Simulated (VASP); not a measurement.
# Energy of TmN along an even scaling of the cell

System: TmN (2 atoms in the cell).
Method: Kohn-Sham DFT of a periodic cell, PBE, VASP PAW PBE potentials, recommended, spin-polarised (VASP 6.6.1).

The 7 runs differ only in the geometry, by an even scaling of the cell at fixed fractional positions. The structure derives from an entry of the Crystallography Open Database.

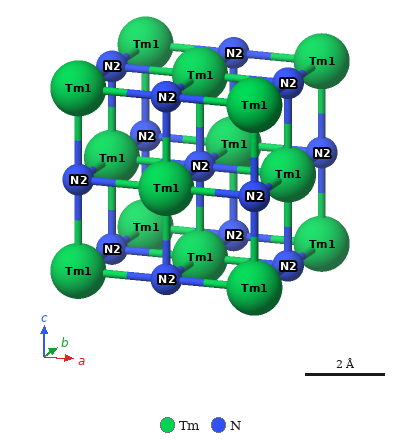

Figure 1. The structure of run 4 (ball-and-stick view of the cell 4 times as large as that of the calculation, set on its symmetry axes, seen slightly off an axis; atoms are numbered from 1 in the order of the input).

## INCAR of run 4
```
SYSTEM = TmN
ALGO = Normal ; EDIFF = 1E-7
ENCUT = 520 ; GGA = PE
ISIF = 2 ; ISMEAR = -1
ISPIN = 2 ; LASPH = .True.
LCHARG = .False. ; LMAXMIX = 6
LORBIT = 11 ; LREAL = .False.
LWAVE = .False. ; MAGMOM = 2 0
NBANDS = 25 ; NELM = 150
PREC = Accurate ; SIGMA = 0.05
```

## KPOINTS of run 4
```
k-points
0
Gamma
  10 10 10
  0 0 0
```

## POSCAR of run 4
```
TmN
1.0
    0.0000000000      2.4045000000      2.4045000000
    2.4045000000      0.0000000000      2.4045000000
    2.4045000000      2.4045000000      0.0000000000
Tm N
1 1
Direct
    0.0000000000      0.0000000000      0.0000000000
    0.5000000000      0.5000000000      0.5000000000
```

Command:
```bash
cat potpaw_PBE.64/Tm/POTCAR potpaw_PBE.64/N/POTCAR > POTCAR
mpirun -np 1 vasp_std > vasp.out
```

Lattice vectors (Å) and fractional positions of run 4:
```
   0.000000    2.404500    2.404500
   2.404500    0.000000    2.404500
   2.404500    2.404500    0.000000
Tm  0.000000  0.000000  0.000000
N   0.500000  0.500000  0.500000
```

Run 2 has the same physical settings and fractional positions; its lattice vectors (Å) are:
```
   0.000000    2.372003    2.372003
   2.372003    0.000000    2.372003
   2.372003    2.372003    0.000000
```

## Results, with one run withheld

| run | volume per atom (Å³) | free energy per atom, from the lowest run given (meV) | pressure (GPa) |
| --- | --- | --- | --- |
| 1 | 13.068 | 35.40 | 12.08 |
| 2 | 13.346 | ? | ? |
| 3 | 13.624 | 6.12 | 4.67 |
| 4 | 13.902 | 0.45 | 1.65 |
| 5 | 14.180 | 0.00 | −1.33 |
| 6 | 14.458 | 4.25 | −3.74 |
| 7 | 14.736 | 12.73 | −6.24 |

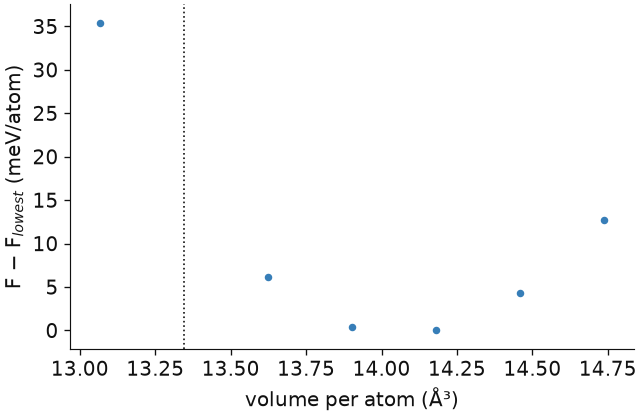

Figure 2. Free energy per atom of the runs given; the dotted line marks run 2.

Fit the runs given and predict run 2.

A cubic polynomial in V^(−2/3) (the Birch–Murnaghan form), fitted to the 6 runs given, misses them by under 0.01 meV per atom. With x = V^(−2/3) − 0.17235 Å⁻², it reads F = −0.15289 + 700.91 x + 4.795e+05 x² + 2.862e+05 x³ (meV per atom). At run 2 it gives 17.55 meV per atom, and the run itself gives 17.56. The slope of the fit gives a pressure −dF/dV of 8.37 GPa there, and the run prints 8.31 GPa. The two needn't agree exactly: the fit is approximate, and the printed stress carries an error of its own. The fit has its minimum at 14.065 Å³ per atom, where V d²F/dV² gives 143 GPa: the bulk modulus at this level, since symmetry fixes the shape and the positions.

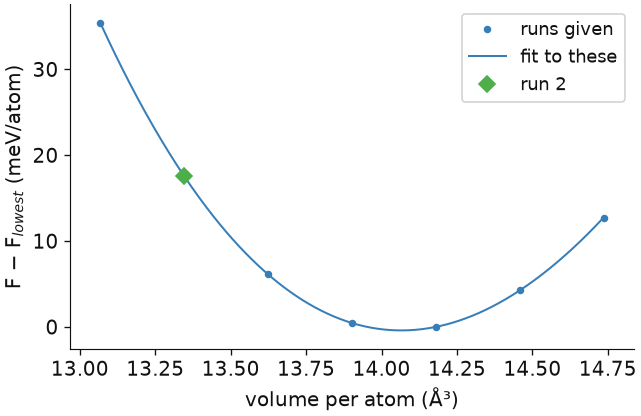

Figure 3. The fit and the withheld run.

## OSZICAR and lines of OUTCAR (run 2)
```
N       E                     dE             d eps       ncg     rms          rms(c)
DAV:   1     0.160808769684E+03    0.16081E+03   -0.98601E+03  6741   0.730E+03
DAV:   2     0.516569324456E+01   -0.15564E+03   -0.14019E+03  6346   0.700E+02
DAV:   3    -0.150204121078E+02   -0.20186E+02   -0.19429E+02  5691   0.131E+02
DAV:   4    -0.189698141397E+02   -0.39494E+01   -0.38991E+01  8734   0.434E+01
DAV:   5    -0.192172966540E+02   -0.24748E+00   -0.23894E+00  7061   0.128E+01    0.422E+01
DAV:   6    -0.300703805741E+02   -0.10853E+02   -0.69374E+01  6099   0.295E+02    0.271E+02
DAV:   7    -0.262326778456E+02    0.38377E+01   -0.36050E+00  7319   0.328E+01    0.235E+02
[...]
DAV:  28    -0.149928383463E+02    0.15647E-01   -0.37338E-02  6992   0.104E+01    0.362E+00
DAV:  29    -0.149937758543E+02   -0.93751E-03   -0.53921E-03  8337   0.306E+00    0.170E+00
DAV:  30    -0.149939632900E+02   -0.18744E-03   -0.13871E-03  8593   0.908E-01    0.842E-01
DAV:  31    -0.149939765053E+02   -0.13215E-04   -0.34419E-04  8913   0.491E-01    0.465E-01
DAV:  32    -0.149939758528E+02    0.65249E-06   -0.82159E-05  8062   0.750E-01    0.183E-01
DAV:  33    -0.149939816309E+02   -0.57781E-05   -0.19411E-05  8177   0.182E-01    0.226E-01
DAV:  34    -0.149939810804E+02    0.55054E-06   -0.40714E-06  8650   0.786E-02    0.359E-02
DAV:  35    -0.149939810909E+02   -0.10517E-07   -0.17139E-06  6815   0.940E-02    0.591E-02
DAV:  36    -0.149939810496E+02    0.41317E-07   -0.63616E-07  7597   0.569E-02
   1 F= -.14993981E+02 E0= -.14965538E+02  d E =-.568859E-01  mag=     1.8895
[... from OUTCAR:]
  free energy    TOTEN  =       -14.99398105 eV
  energy without entropy =      -14.93709511  energy(sigma->0) =      -14.96553808
 E-fermi :   3.3900     XC(G=0): -12.4169     alpha+bet :-13.1186
  free  energy   TOTEN  =       -14.9939810496 eV
  energy  without entropy=      -14.9370951122  energy(sigma->0) =      -14.96553808
```

Wall-clock times with 2 atoms in the input: PBE equation of state (6 runs), 2.2 to 3.2 min each; PBE single point, 2.9 min. They ran on one MPI rank of Intel Xeon 6975P-C (Granite Rapids). This isn't a like-for-like benchmark. The hosts were shared, so the times are rough.
